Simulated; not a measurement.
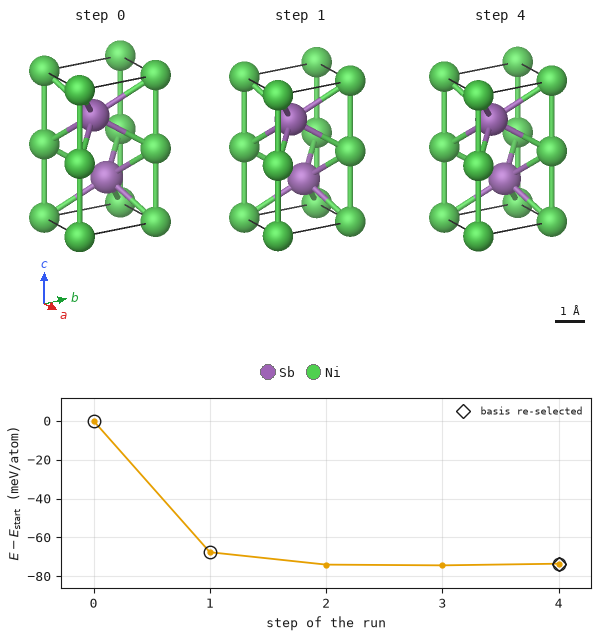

Frames of a relaxation of crystalline NiSb (a generated structure, set up in P6_3/mmc) (coarse preliminary run), marked on the history of the run. The picture is a ball-and-stick view of the cell of the calculation, seen slightly off an axis.

Case: Pt → Ni on all its sites, cell and atoms relaxed.

The calculation used an electronic-structure code, DFT PBEsol, scalar-relativistic, plane waves, PAW.

Input
```yaml
crystal:
  lattice:
    - [4.0471235953, 0.0, 0.0]
    - [-2.0235617976, 3.5049118458, 0.0]
    - [0.0, 0.0, 5.3063507201]
  atoms:
    - { symbol: Sb, position: [0.3333333333, 0.6666666667, 0.25] }
    - { symbol: Sb, position: [0.6666666667, 0.3333333333, 0.75] }
    - { symbol: Ni, position: [0.0, 0.0, 0.0] }
    - { symbol: Ni, position: [0.0, 0.0, 0.5] }
basis:
  ecutwfc: 420
kpoints:
  mp_grid: { grid: [6, 6, 4] }
hamiltonian:
  xc: pbesol
scf:
  occupations: { method: gaussian, width: 0.1 }
output:
  forces: true
  stress: true
  eigenvalues: true
relax:
  adjacent_minimum: "off"
  f_tol: 0.05
  max_steps: 60
  cell: { stress_tol: 0.5 }
```

Launched with:
```bash
dft run input.yaml --threads 1 --pin off --max-ram 2560MiB --backend cpu --events-out ev --progress --plain --runs-dir out
```

> What happens along the run?

Over 3 accepted moves (4 points after the start) the energy falls by 73.5 meV per atom. All forces vanish by symmetry, so only the cell relaxes. Pressure: −10.78 GPa at the start and 0.02 GPa at the end. At 1 point the geometry stayed and the basis and grid were re-selected for the new cell (energy shift of 0.9 meV per atom at most each time). No atom moves by more than 0.005 Å relative to the cell. Cell: a = b 4.047 → 3.907 Å (−3.5 %), c 5.306 → 5.098 Å (−3.9 %). Volume −10.4 %. Near-neighbour distances that change, for instance: Ni3–Ni4 2.653 → 2.549 Å, Sb1–Ni3 2.687 → 2.591 Å. The space group stays P6_3/mmc (No. 194). The run took 19 s on 1 thread of Arm Neoverse V1, with other jobs on the host, peak memory 0.38 GiB. Energy changes below include the shifts from bases selected anew. From step 0 to 1: volume −13.0 %, energy −67.6 meV per atom. From step 1 to 4: volume +3.0 %, energy −5.9 meV per atom.

Limits of the set-up: an element that often carries a moment was run without spin polarisation.
